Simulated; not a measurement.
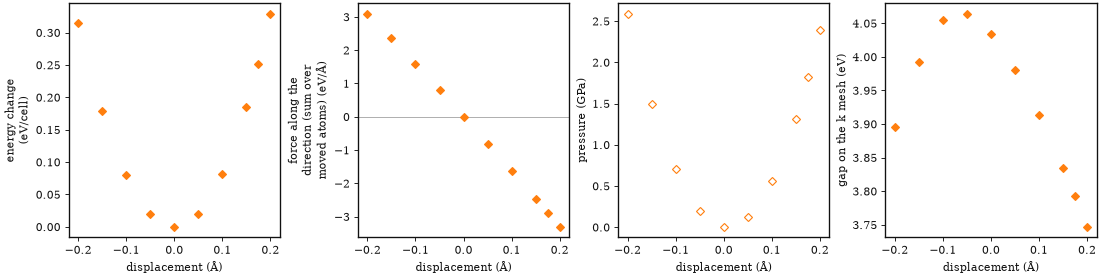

The plot gives the computed energy change, force along the direction (sum over moved atoms), pressure and gap on the k mesh against displacement for AlN, space group P6_3mc (No. 186).

Cell as given: a = 3.130 Å, b = 3.130 Å, c = 5.018 Å, α = 90.00°, β = 90.00°, γ = 120.00°; 4 atoms.

Method: one atom of a crystal moved along a line, all else fixed, by plane-wave density functional theory with PAW datasets, free energies less that of the undisturbed cell, pressure positive in compression; scalar-relativistic. Level: PBE, no spin polarisation.

```
       setting                                             value
   wave cutoff                                            420 eV
        k mesh                                           12×12×6
   occupations                                          Gaussian
smearing width                                           0.05 eV
       k shift                            (0, 0, 0) (mesh steps)
         start                                           relaxed
    moved atom                                                 3
     direction  (0.5774, 0.5774, 0.5774) (Cartesian unit vector)
```

The numbers behind the figure:

```tsv
displacement (Å)	energy change (eV/cell)	force along the direction (sum over moved atoms) (eV/Å)	pressure (GPa)	gap on the k mesh (eV)
-0.200	0.3149	3.09	2.588	3.895
-0.150	0.1787	2.35	1.501	3.993
-0.100	0.0800	1.59	0.701	4.055
-0.050	0.0201	0.80	0.200	4.064
0.000	0.0000	0.00	0.005	4.034
0.050	0.0203	-0.82	0.123	3.981
0.100	0.0817	-1.64	0.560	3.914
0.150	0.1845	-2.47	1.317	3.835
0.175	0.2515	-2.89	1.817	3.793
0.200	0.3289	-3.31	2.396	3.747
```

Run times: 10 of the runs behind this (PBE single point; inputs of 4 atoms) took 5.7 to 22 s of wall time each (median 21 s), on one thread of Arm Neoverse V1. Launch command: `dft run input.yaml --threads 1 --pin off --max-ram 2560MiB --backend cpu --events-out ev --progress --plain --runs-dir out`. The hosts were shared, and the program was a development build.
